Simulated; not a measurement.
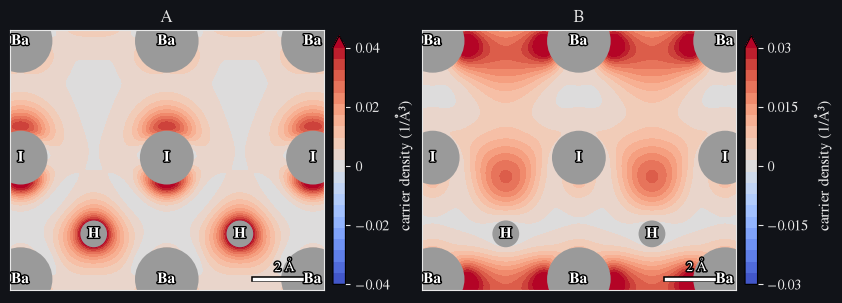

BaHI, doped once with holes and once with electrons (0.2 e in the calculation's cell of 6 atoms, uniform background, atoms fixed). Each panel shows the carrier's density (positive where it sits) on the (100) plane of the conventional cell; grey discs cover the cores. Cores are masked to 1.0 Å (Ba), 0.4 Å (H) and 0.9 Å (I).

Space group P4/nmm; not relaxed (largest force 0.6 eV/Å).

Method: DFT PBE, scalar-relativistic, plane waves, PAW.

### Which panel shows the hole and which the electron?

A is the hole: outside the cores it is densest at the edge of the masked cores of H and I; it divides as I about 50 %, H about 30 % and Ba about 20 %. B is the electron: outside the cores it is densest at the edge of the masked core of Ba; it divides as I about 50 %, Ba about 40 % and H about 10 %. Shares are sums over atomic cells sized by the Bader volumes, which fill 30 % (Ba), 15 % (H) and 55 % (I) of the cell, so only an excess over these marks a preference; they are shares of the net change, screening included, and the band-edge orbitals themselves can be more concentrated.

Run times: 3 timed runs behind this (inputs of 6 atoms) took 34 to 35 s of wall time each, on 2 threads of Arm Neoverse N1. Launch command: `dft run input.yaml --threads 2 --pin off --max-ram 4096MiB --backend cpu --events-out ev --progress --plain --runs-dir out`. The hosts were shared, and the program was a development build.
